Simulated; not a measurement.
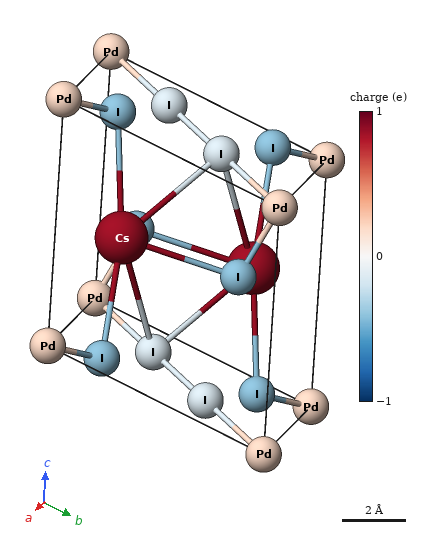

View slightly off an axis, drawn as a ball-and-stick model. One simulation cell is framed, with atoms on its boundary repeated. The atoms of this Cs₂PdI₆ cell are coloured by their Bader charge.

Level of theory and settings: DFT, PAW plane waves, r2SCAN, an energy cutoff of 500 eV, a 4×4×4 grid in reciprocal space, Gaussian smearing of 0.065 eV, no spin polarisation.

Q: Which element is the most positive, and which the most negative?

A: Most positive: Cs; most negative: I. Charges: about Cs +0.8 e; Pd +0.2 e; I -0.4 to -0.1 e.

The cell started as a measured structure from the Crystallography Open Database, scaled to 100.3 % of the listed volume. Relaxation method: DFT, PAW plane waves, r2SCAN.

The run behind this (9 atoms in its input) took 3.9 min of wall time on 2 threads of Arm Neoverse V1. The host was shared with other jobs. The program was a development build.
